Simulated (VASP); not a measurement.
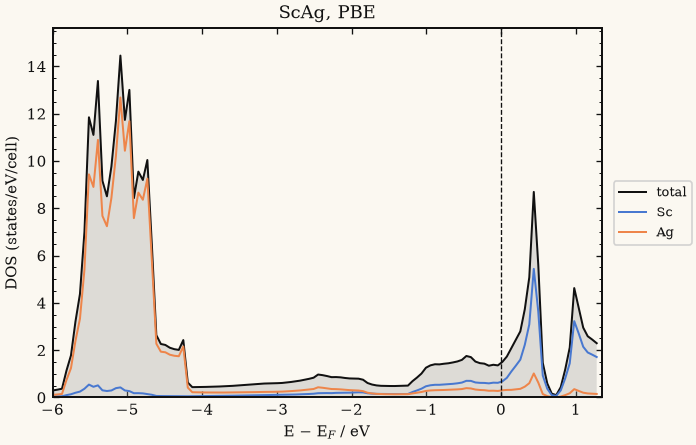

Density of states. Energies are counted from the Fermi level. The partial curves are projected inside the PAW spheres; the rest of the total lies in parts that aren't drawn and between the spheres.

The material is CsCl-type ScAg, space group Pm-3m (No. 221), 2 atoms in the cell; cubic a = 3.412 Å.

Method: PBE, VASP PAW PBE potentials, release 64 (Sc_sv, Ag), no spin polarisation, no spin-orbit coupling, 12×12×12 k mesh in the self-consistent step, 520 eV cutoff, Fermi-Dirac smearing of 0.03 eV (VASP 6.6.1).

Metal or insulator, and how many states lie at the Fermi level?

Answer. It is a metal. The density of states is about 1.5 per eV and cell at the Fermi level (mean within 0.1 eV) and changes fast nearby: within 0.3 eV it runs from 1.3 to 3.5 per eV and cell.

Which states dominate at the Fermi level?

Answer. By projected weight, the states within 0.3 eV of the Fermi level are Sc (73 %) and Ag (27 %).

Where is the tallest peak in the window, and which states make it?

Answer. The tallest peak in the window is at −5.1 eV; by projected weight it is Ag almost alone (inside the spheres).

The density of states was taken on a 18×18×18 mesh with the tetrahedron method.

Time and hardware: the VASP run behind this (2 atoms in its input) needed 1.9 min of wall time on one MPI rank of Intel Xeon Platinum 8259CL (Skylake/Cascade Lake). Command: `mpirun -np 1 vasp_std > vasp.out`. The host was shared, so the time is rough.
